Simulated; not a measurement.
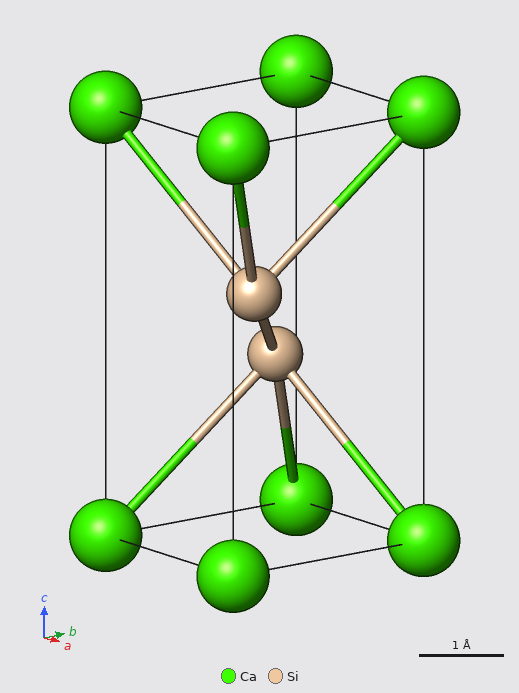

A ball-and-stick picture of a crystal structure, seen slightly off an axis. One conventional unit cell is framed, with atoms on its boundary repeated.

Bond cut-offs: Ca–Si up to 3.73 Å, Si–Si up to 2.58 Å (cut-off distances).

Determine the stoichiometry.

Answer. CaSi$_{2}$. The cell holds 1 Ca, 2 Si, counting shared atoms by their share.

Lattice type?

Answer. Primitive hexagonal lattice; the crystal system is trigonal.

Space group?

Answer. P-3m1 (No. 164), with Ca on 1a and Si on 2d.

In how many dimensions do the bonds extend?

Answer. With all bonds counted the structure is a three-dimensional framework. Leaving out the bonds to Ca, what remains is Si layers parallel to (001).

The structure was taken from a structure as deposited in the Crystallography Open Database. Earlier steps of the study may have refined or changed the cell and positions. It was run through an electronic-structure code as a DFT input.

At this level of theory the cell isn't at rest (stretched, at -5 GPa and force components up to 0.8 eV/Å), so its distances can differ from those at equilibrium, the more so the softer the solid.

Run time: the LDA single point behind this (3 atoms in its input) took 0.83 s of wall time on one thread (processor not recorded). The program was a development build.
